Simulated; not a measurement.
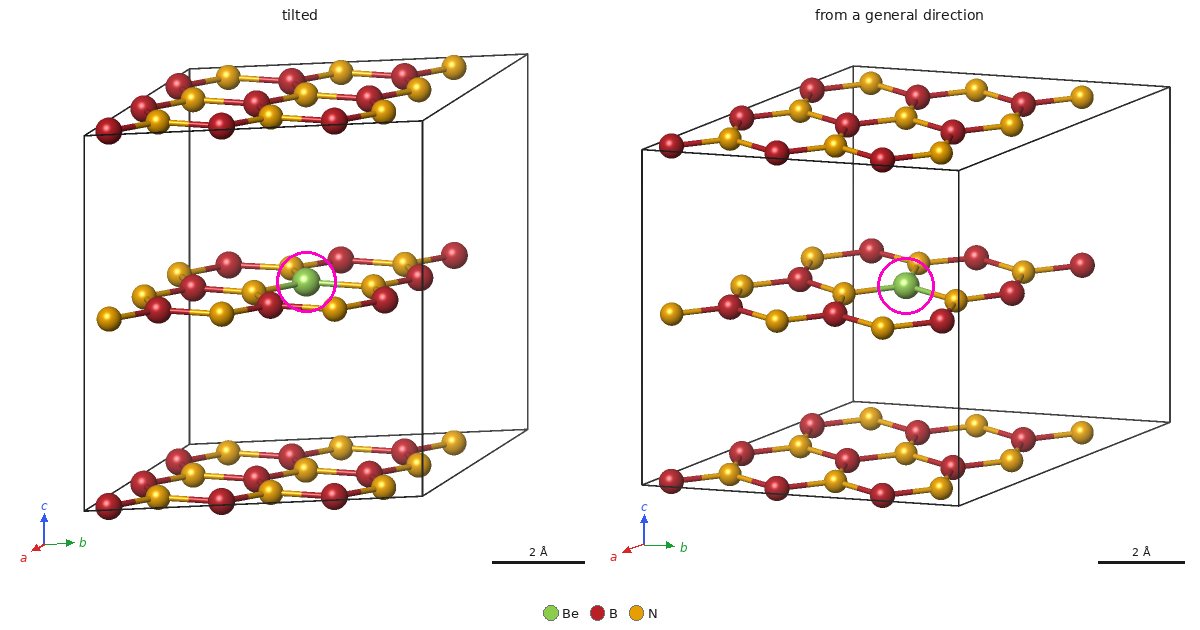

An orthographic ball-and-stick view of the structure, slightly off an axis and from a general direction. The box is the supercell; atoms on or close to its faces, edges and corners are drawn wherever they repeat. The host is BN, in a cell of 36 sites, and the cell carries a charge of +1. A ring marks the defect's site.

Q: Identify the point defect.

A: Beryllium on a boron site (a substitutional impurity). It is bonded to three N in a trigonal planar arrangement at about 1.5 Å.

The atoms were relaxed in the host's cell with DFT PBE, scalar-relativistic, plane waves, PAW.

Cost: the PBE relaxation behind this (36 atoms in its input) took 45 s on 4 threads of Arm Neoverse V2, with a peak memory of 1.3 GiB. The machine was shared, and the program was a development build.
